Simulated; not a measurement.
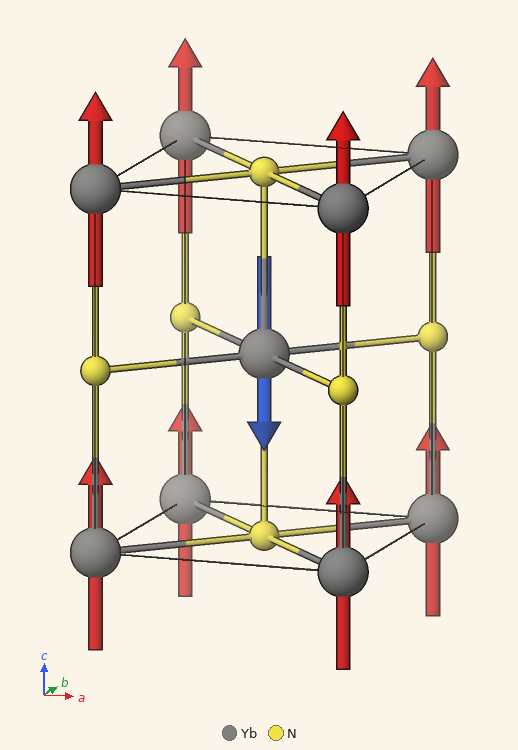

Structure drawing (ball-and-stick), viewed slightly off an axis. Atoms at the boundary of the cell (the run's own, in a reduced setting) (the box) are drawn once for each face, edge or corner they touch. Arrows are the site magnetic moments above 0.25 μB (those induced on non-metal atoms are left out); longer means larger, and red and blue are up and down (without spin-orbit coupling the axis itself is arbitrary).

This is one of several states within 2 meV/atom of each other for YbN. Method used: unnamed code, DFT, PAW plane waves, PBE+U. It ran with 420 eV cutoff, k-points about 0.38 Å⁻¹ apart, Fermi-Dirac smearing of 0.1 eV, U_eff = 6.70 eV on Yb f, collinear spins.

Question: What do the arrows say about the order?

Answer: Antiferromagnetic (within this cell). Site moments: 1 Yb +1.0 μB and 1 Yb −1.0 μB. The net spin moment of the whole cell is 0.0 μB.

The model is a structure as deposited in the Crystallography Open Database, scaled to 100.4 % of the listed volume; its atoms and cell weren't optimised. It went into a calculation with the program.

The run behind this (4 atoms in its input) took 1.8 min of wall time on one thread (processor not recorded). The program was a development build.
